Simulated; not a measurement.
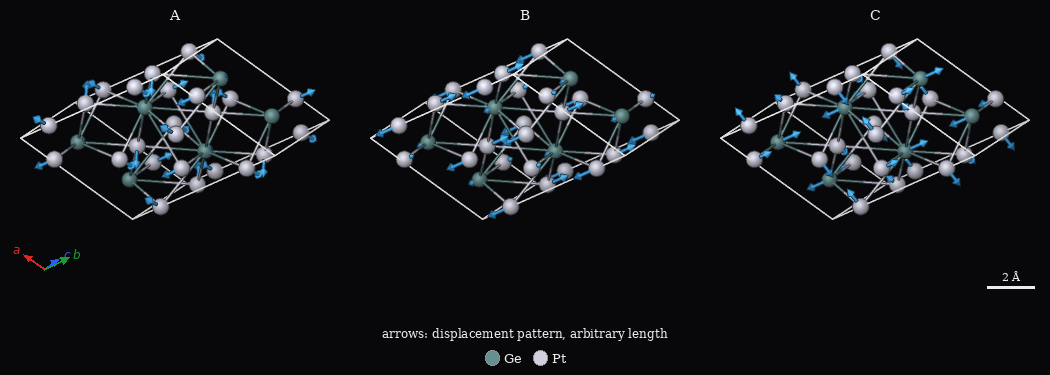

Modes of a crystal of GePt$_{3}$, space group C2/m (No. 12), at the zone centre. The blue arrows are the displacements of the atoms (eigenvector over the root of the mass), of arbitrary overall length and sign. The picture is a ball-and-stick view of the conventional cell (2 times the calculation's cell), seen from a free direction. Lengths and directions refer to the drawn axes.

Level of theory: DFT PBEsol, scalar-relativistic, plane waves, PAW.

The frequencies depend somewhat on the k-mesh and the smearing.

> Which are infrared-active and which Raman-active?

A is B_g, Raman-active by symmetry (178 cm⁻¹). B is A_u, infrared-active by symmetry (99 cm⁻¹). C is B_g, Raman-active by symmetry (91 cm⁻¹). The crystal has a centre of inversion, so no mode is both. In a metal the free carriers screen the infrared response.

The PBEsol phonon run behind this needed 14 min of wall time on 4 threads of Intel Xeon 6975P-C (Granite Rapids), with a peak memory of 7.4 GiB. The host was shared, and the program was a development build.
